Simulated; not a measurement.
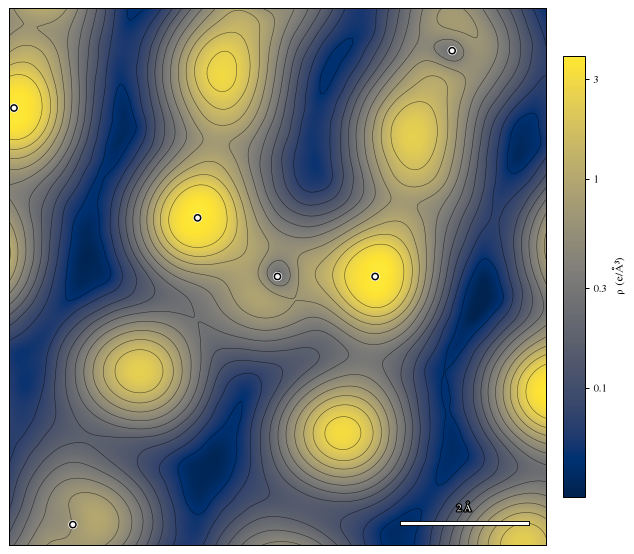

A point defect in BN, in a 48-site supercell (relaxed): valence pseudo-density, on a plane through the defect site (centre) and two of its neighbours; periodic copies of the defect may show near the edges. Circles mark nuclei.

Host space group P1; k mesh 2×2×2, Gaussian smearing of 0.05 eV; spin-polarised. The whole host distorts in the relaxation (its database cell isn't a minimum at this level), so more than the defect changes. The host cell comes from a database of computed structures, not from a measurement. Periodic copies of the defect are only 7.4 Å apart, so its states may overlap. The defect started at one place with small seeded moments; other sites and spin states weren't tried.

These are results of DFT PBE, scalar-relativistic, plane waves, PAW, not measurements.

**Which defect is it: a nitrogen vacancy, interstitial B or interstitial Li?**

Interstitial B: the cell holds an extra atom off the host sites. Counted by group (filled d shells left out), the cell holds 3 valence electrons more than the perfect one, and a moment of 1.0 μB.

Time and hardware: 3 timed runs behind this (inputs of 48 to 49 atoms) needed 5.7 s to 5.9 min of wall time each, on 4 threads of Arm Neoverse V1. Launch command: `dft run input.yaml --threads 4 --pin off --max-ram 10240MiB --backend cpu --events-out ev --progress --plain --runs-dir out`. The machines were shared, and the program was a development build.
